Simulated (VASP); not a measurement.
**Sb: one change and its effect**

System: Sb (P2₁/m, 2 atoms in the cell).
Method of run 1: Kohn-Sham DFT of a periodic cell, PBE, VASP PAW PBE potentials, recommended, no spin polarisation (VASP 6.6.1).

The structure derives from a Materials Project entry. 

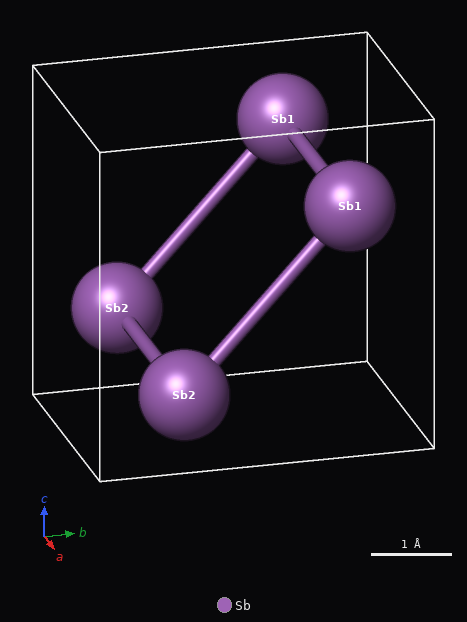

Figure 1. The input geometry (ball-and-stick view of the cell of the calculation, seen at an oblique angle; atoms are numbered from 1 in the order of the input). Near neighbours in the crystal (not all of them lie inside the picture): Sb has 6 Sb at 3.04 to 3.15 Å.

**INCAR, run 1**
```
PREC = Accurate
ENCUT = 600
EDIFF = 1E-7
ISMEAR = 0
SIGMA = 0.1
LREAL = F
LASPH = T
NELM = 60
ALGO = Normal
ISIF = 3
LWAVE = F
LCHARG = F
GGA = PE
IBRION = 2
NSW = 90
EDIFFG = -0.005
```

**KPOINTS, run 1**
```
Automatic mesh
0
Gamma
  14 10 10
```

**POSCAR, run 1**
```
Sb
1.0
    3.1224020000      0.0000000000      0.0000000000
    0.0000000000      4.3475180000      0.0000000000
   -0.0389150000      0.0000000000      4.4058520000
Sb
2
Direct
    0.9886110000      0.7500000000      0.7588340000
    0.0113890000      0.2500000000      0.2411660000
```

Launched with:
```bash
cat potpaw_PBE.64/Sb/POTCAR > POTCAR
mpirun -np 1 vasp_std > vasp.out
```

Hardware: 1 thread of Intel Xeon (Granite Rapids), 64 GiB of memory available, shared host.

**OSZICAR and lines of OUTCAR (run 1)**
```
N       E                     dE             d eps       ncg     rms          rms(c)
DAV:   1     0.389855793775E+02    0.38986E+02   -0.38929E+03  7776   0.978E+02
DAV:   2    -0.664438359484E+01   -0.45630E+02   -0.44501E+02 11255   0.126E+02
DAV:   3    -0.815905710664E+01   -0.15147E+01   -0.14755E+01  9254   0.283E+01
DAV:   4    -0.817498983574E+01   -0.15933E-01   -0.15902E-01 10051   0.311E+00
DAV:   5    -0.817508525982E+01   -0.95424E-04   -0.95420E-04  9013   0.243E-01    0.274E+00
DAV:   6    -0.818013514221E+01   -0.50499E-02   -0.14272E-03  8911   0.341E-01    0.163E+00
DAV:   7    -0.818361288686E+01   -0.34777E-02   -0.34210E-03  8340   0.515E-01    0.874E-02
[...]
DAV:   1    -0.819127451419E+01   -0.31326E-05   -0.55496E-05  9715   0.495E-02    0.286E-03
DAV:   2    -0.819127436573E+01    0.14846E-06   -0.11850E-06  8502   0.816E-03    0.157E-03
DAV:   3    -0.819127433722E+01    0.28510E-07   -0.33946E-07  8027   0.330E-03
  23 F= -.81912743E+01 E0= -.81884658E+01  d E =-.293818E-05
       N       E                     dE             d eps       ncg     rms          rms(c)
DAV:   1    -0.819128010244E+01   -0.57367E-05   -0.39858E-04  9689   0.133E-01    0.761E-03
DAV:   2    -0.819127875562E+01    0.13468E-05   -0.84175E-06  8543   0.218E-02    0.417E-03
DAV:   3    -0.819127802603E+01    0.72959E-06   -0.24581E-06  8309   0.888E-03    0.987E-04
DAV:   4    -0.819127803758E+01   -0.11545E-07   -0.83320E-08  4555   0.218E-03
  24 F= -.81912780E+01 E0= -.81884603E+01  d E =-.663853E-05
[... from OUTCAR:]
  free energy    TOTEN  =        -8.19127804 eV
  energy without entropy =       -8.18564262  energy(sigma->0) =       -8.18846033
 E-fermi :   7.0368     XC(G=0):  -9.5954     alpha+bet :-11.9216
  free  energy   TOTEN  =        -8.1912780376 eV
  energy  without entropy=       -8.1856426211  energy(sigma->0) =       -8.18846033
```

Run 2 used a changed input.

**The two runs side by side**

| quantity | run 1 | run 2 |
| --- | --- | --- |
| outcome | converged | converged |
| free energy per atom (eV) | −4.0956 | −4.5826 |
| energy per atom, smearing taken to zero (eV) | −4.0942 | −4.5811 |
| gap on the mesh (eV) | 0.00 | 0.00 |
| pressure (GPa) | 0.01 | 0.00 |
| volume per atom (Å³) | 30.03 | 28.66 |
| largest force (eV/Å) | 0.001 | 0.002 |
| SCF iterations | 121 | 118 |
| irreducible k-points | 432 | 432 |

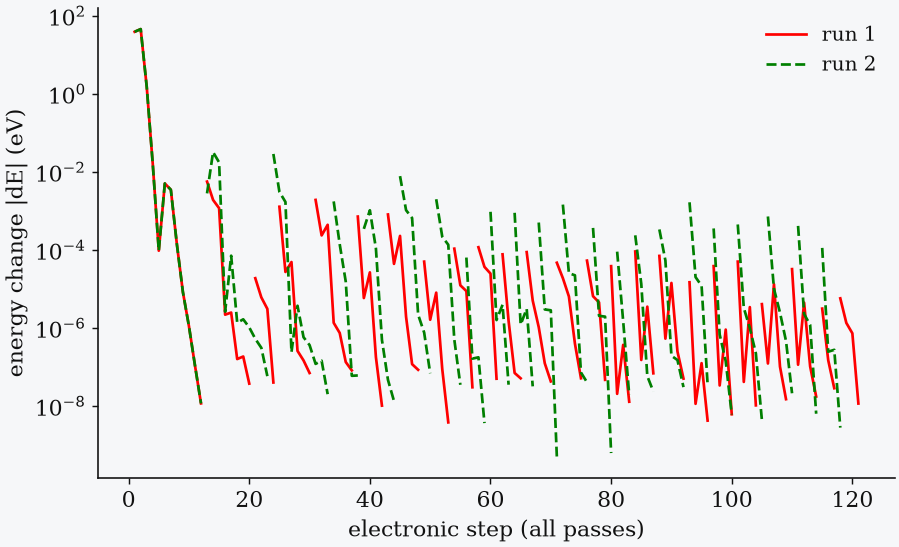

Figure 2. Convergence of the two runs: energy change |dE| against the electronic step. A break in a curve parts two SCF passes. Run 1 takes 121 steps in all, and run 2 takes 118.

Which change of the input explains these differences?

The change (lines with − go, lines with + come):
```diff
+IVDW = 12
```

The total energies belong to different models, so their difference says nothing on which is more stable or more accurate. The volume per atom goes from 30.03 to 28.66 Å³. The SCF takes 118 iterations over all geometry steps against 121.

**OSZICAR and lines of OUTCAR (run 2)**
```
N       E                     dE             d eps       ncg     rms          rms(c)
DAV:   1     0.389855793775E+02    0.38986E+02   -0.38929E+03  7776   0.978E+02
DAV:   2    -0.664438359484E+01   -0.45630E+02   -0.44501E+02 11255   0.126E+02
DAV:   3    -0.815905710664E+01   -0.15147E+01   -0.14755E+01  9254   0.283E+01
DAV:   4    -0.817498983574E+01   -0.15933E-01   -0.15902E-01 10051   0.311E+00
DAV:   5    -0.817508525982E+01   -0.95424E-04   -0.95420E-04  9013   0.243E-01    0.274E+00
DAV:   6    -0.818013514221E+01   -0.50499E-02   -0.14272E-03  8911   0.341E-01    0.163E+00
DAV:   7    -0.818361288686E+01   -0.34777E-02   -0.34210E-03  8340   0.515E-01    0.874E-02
[...]
DAV:   2    -0.816765466510E+01    0.22740E-05   -0.10801E-05  8838   0.241E-02    0.565E-03
DAV:   3    -0.816765347036E+01    0.11947E-05   -0.39990E-06  8497   0.114E-02    0.116E-03
DAV:   4    -0.816765347669E+01   -0.63325E-08   -0.13227E-07  5860   0.267E-03
  21 F= -.91652628E+01 E0= -.91622328E+01  d E =-.210599E-05
       N       E                     dE             d eps       ncg     rms          rms(c)
DAV:   1    -0.816776608554E+01   -0.11262E-03   -0.22094E-05  8298   0.287E-02    0.257E-03
DAV:   2    -0.816776583924E+01    0.24630E-06   -0.77956E-07  8786   0.647E-03    0.159E-03
DAV:   3    -0.816776556415E+01    0.27509E-06   -0.28954E-07  7239   0.307E-03    0.269E-04
DAV:   4    -0.816776556136E+01    0.27877E-08   -0.11449E-08  4017   0.828E-04
  22 F= -.91652631E+01 E0= -.91622331E+01  d E =-.247036E-05
[... from OUTCAR:]
  energy without entropy =       -8.16170554  energy(sigma->0) =       -8.16473555
 E-fermi :   7.6552     XC(G=0):  -9.7960     alpha+bet :-12.4908
  external pressure =        0.05 kB  Pullay stress =        0.00 kB
  free  energy   TOTEN  =        -9.1652631316 eV
  energy  without entropy=       -9.1592031145  energy(sigma->0) =       -9.16223312
```

Wall times with 2 atoms in the input: PBE+D3(BJ) cell relaxation, 13 min; PBE cell relaxation, 13 min. They ran on one MPI rank of Intel Xeon 6975P-C (Granite Rapids). Each time covers all that its run computed. The machines were shared, so the times are rough.
